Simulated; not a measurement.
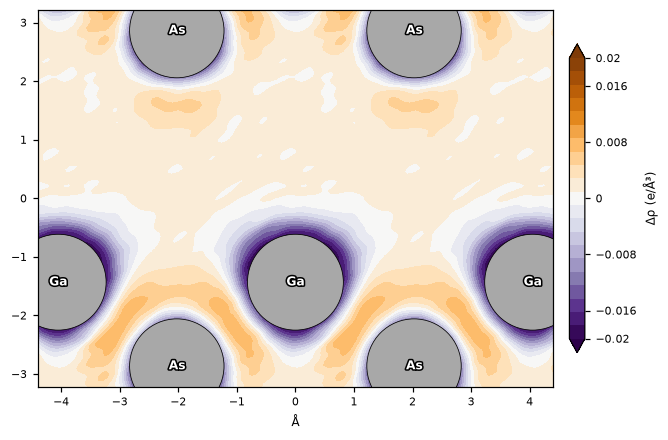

GaAs. Difference of the valence pseudo-densities of two functionals at the same geometry, on the (101̄) plane of the calculation cell: one of BLYP and r2SCAN less the other.

Both computed with an electronic-structure code (plane waves, PAW), on the same k-point mesh. Grey discs cover the atomic cores.

```
CELL_PARAMETERS angstrom
0.00000 2.86405 2.86405
2.86405 0.00000 2.86405
2.86405 2.86405 0.00000
ATOMIC_POSITIONS crystal
As 0.75000 0.75000 0.75000
Ga 0.00000 0.00000 0.00000
```

Q: Which was subtracted from which, and what does the map show?

A: It is r2SCAN less BLYP. Against BLYP, r2SCAN gives less density around Ga (−0.010 e/Å³ on average at 1.0 Å from the nucleus) and a change of +0.007 e/Å³ at the midpoint of Ga–As.

Wall times with 2 atoms in the input: BLYP single point, 1.9 s; r2SCAN+D3(BJ) single point, 4.2 s. They ran on 2 threads of Arm Neoverse V1. This isn't a like-for-like benchmark. The hosts were shared, so the times are rough. The program was a development build.
